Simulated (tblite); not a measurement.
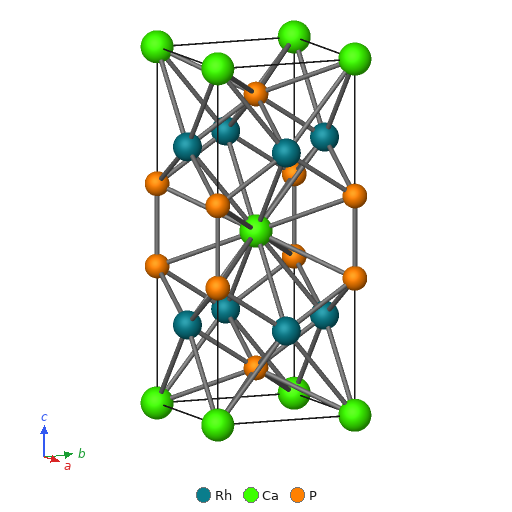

System: CaP₂Rh₂, space group I4/mmm (No. 139). The picture shows the conventional cell.

Input file:
```
import json
import numpy as np
from ase import Atoms
from ase.units import Bohr, Hartree, GPa, kB
from tblite.interface import Calculator

atoms = Atoms(['Rh', 'Rh', 'Ca', 'P', 'P'],
    cell=[[-2.0077766950, 2.0077766950, 4.8337190747],
     [2.0077766950, -2.0077766950, 4.8337190747],
     [2.0077766950, 2.0077766950, -4.8337190747]],
    scaled_positions=[[0.2500000000, 0.7500000000, 0.5000000000],
     [0.7500000000, 0.2500000000, 0.5000000000],
     [0.0000000000, 0.0000000000, 0.0000000000],
     [0.3844655400, 0.3844655400, 0.0000000000],
     [0.6155344600, 0.6155344600, 0.0000000000]],
    pbc=True)
n = len(atoms)
atoms = atoms.repeat((2, 2, 3))
calc = Calculator("GFN1-xTB", atoms.numbers, atoms.positions / Bohr, charge=0, uhf=0,
                  lattice=atoms.cell[:] / Bohr, periodic=atoms.pbc)
calc.set("accuracy", 1.0)
calc.set("temperature", 580.2 * kB / Hartree)
calc.set("max-iter", 150)
calc.set("mixer-damping", 0.1)
res = calc.singlepoint()
energy = res.get("energy") * Hartree
forces = -res.get("gradient") * Hartree / Bohr
stress = res.get("virial") * Hartree / atoms.get_volume() / GPa
levels, occ = np.atleast_2d(res.get("orbital-energies")) * Hartree, np.atleast_2d(res.get("orbital-occupations"))
print(f"energy per atom {energy / len(atoms):.6f} eV, pressure {-np.trace(stress) / 3:.3f} GPa")
for s, f, c in zip(atoms.symbols[:n], forces, res.get("charges")):
    print(f"{s:2s} force {f[0]:10.5f} {f[1]:10.5f} {f[2]:10.5f} eV/A  charge {c:8.4f}")
json.dump(dict(energy=energy, forces=forces.tolist(), stress=stress.tolist(), charges=res.get("charges").tolist(),
               levels=levels.tolist(), occupations=occ.tolist()), open("results.json", "w"))
```

Launched with:
```bash
python run.py
```

Method: tight-binding or semiempirical theory, no spin polarisation; energies at scaled volumes of the given cell, shape and fractions fixed, counted from the fit's minimum, third-order Birch-Murnaghan fit (tblite 0.8.0). Level: GFN1-xTB.

```
         setting                                   value
          k mesh                                   1×1×1
     occupations                             Fermi–Dirac
  smearing width                                 0.05 eV
      potentials  the method's own minimal valence basis
program settings                         supercell 2,2,3
```

Describe the result: the energy against volume. The volume takes the values 14.65, 14.96, 15.28, 15.59, 15.90, 16.21, 16.52 Å³/atom.

A third-order Birch–Murnaghan fit gives V0 = 15.25 Å³/atom, B0 = 140 GPa and B′ = 5.5. The energy is 11.11 meV/atom at volume 14.65 Å³/atom and 38.89 meV/atom at 16.52 Å³/atom; the lowest computed point is at volume 15.28 Å³/atom (0.02 meV/atom), in a single well.

| volume (Å³/atom) | energy (meV/atom) |
| --- | --- |
| 14.65 | 11.11 |
| 14.96 | 2.43 |
| 15.28 | 0.02 |
| 15.59 | 3.10 |
| 15.90 | 11.00 |
| 16.21 | 23.12 |
| 16.52 | 38.89 |

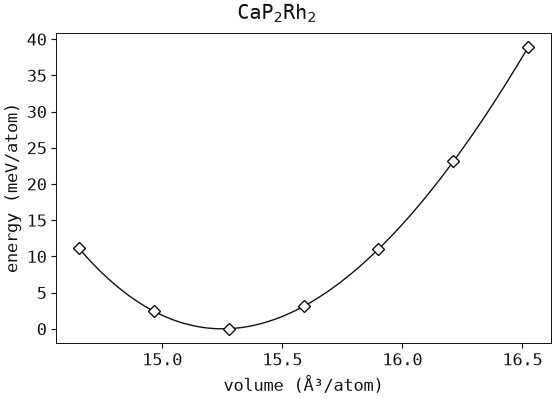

Note: gamma point supercell; the atomic fractions, and in a volume scan the shape, are frozen while scaling, which makes layered, chain and framework solids too stiff.

Run times: 8 timed runs behind this took 5.5 to 40 s of wall time each (median 5.7 s), on one thread of Arm Neoverse V2. The hosts were shared, so the times are rough.
